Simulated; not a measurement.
The calculation's input:

```
crystal:
  lattice:
    - [-2.2101406737, 6.6615681789, 3.1737662153]
    - [2.2101406737, -6.6615681789, 3.1737662153]
    - [2.2101406737, 6.6615681789, -3.1737662153]
  atoms:
    - { symbol: In, position: [0.3998816284, 0.2396896566, 0.1601919717] }
    - { symbol: In, position: [0.0794976849, 0.2396896566, 0.8398080283] }
    - { symbol: Te, position: [0.6784491666, 0.0256457393, 0.6528034273] }
    - { symbol: Te, position: [0.969487708, 0.969487708, 0.0] }
    - { symbol: Te, position: [0.372842312, 0.0256457393, 0.3471965727] }
kpoints:
  mp_grid: { grid: [8, 8, 8] }
  band_path:
    path:
      - [0.0, 0.0, 0.0]
      - [0.5, -0.5, 0.5]
      - [0.277518635, -0.277518635, 0.722481365]
      - [-0.277518635, 0.277518635, 0.277518635]
      - [0.3067462177, 0.3067462177, -0.3067462177]
      - [0.6932537823, -0.3067462177, 0.3067462177]
      - [0.0, 0.5, 0.0]
      - [0.25, 0.25, 0.25]
      - [0.5, 0.0, 0.0]
    npoints: 1
hamiltonian:
  xc: pbe
scf:
  occupations: { method: fermi_dirac, width: 0.02 }
  n_extra_bands: 5
output:
  forces: true
  stress: true
  eigenvalues: true
  write_density: true
  write_potential: true
  elf: true
  volumetric_format: npy
```

Launched as:

```sh
dft run input.yaml --threads 4 --pin off --max-ram 4608MiB --backend cpu --events-out ev --progress --plain --runs-dir out
```

Below, planes, directions and counts refer to the conventional cell (a = 4.42 Å, b = 13.32 Å, c = 6.35 Å, α = 90.00°, β = 90.00°, γ = 90.00°).

Space group Imm2; a cell that goes back to a database of computed crystals (as listed there, or changed since), not necessarily the ambient phase; started from the database structure prototype, which need not be the ambient phase.

The calculation used DFT, PBE, plane waves, PAW.

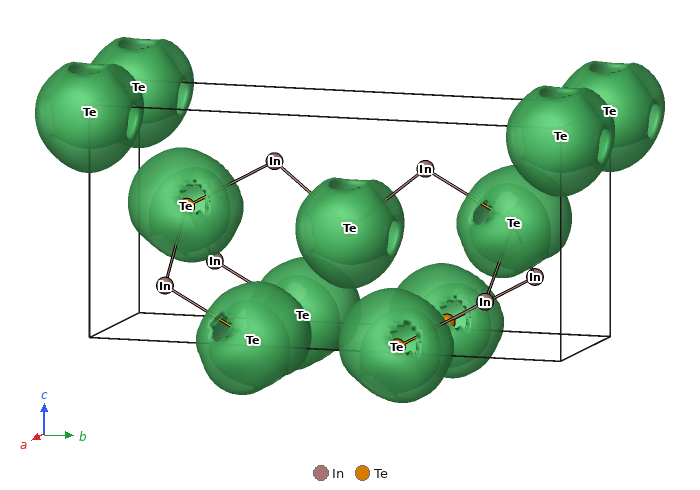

In2Te3. Isosurface of the ELF at 0.6 (green), seen slightly off an axis. Only the valence region is drawn (cores and ρ < 0.01 e/Å³ removed). Sticks mark near contacts.

Core electrons are frozen (PAW), and the valence fields are smoothed inside the atomic spheres.

**What do the ELF domains correspond to?**

The ELF exceeds this value in six regions on Te in which the atom's valence shell and bonds are merged, counted in one cell of 10 atoms. Regions shared between cells count once. Along the contacts the grid gives the following. In–Te (2.74 Å): the ELF peaks at about 0.65 in the valence shell of Te, 1.3 Å from its nucleus, and is about 0.60 at the midpoint. In–Te (2.84 Å): the ELF peaks at about 0.70 in the valence shell of Te, 1.3 Å from its nucleus, and is about 0.60 at the midpoint.

The PBE single point behind this (5 atoms in its input) took 9.6 s on 4 threads of Intel Xeon 6975P-C (Granite Rapids), with a peak memory of 0.85 GiB. The host was shared with other jobs. The program was a development build.
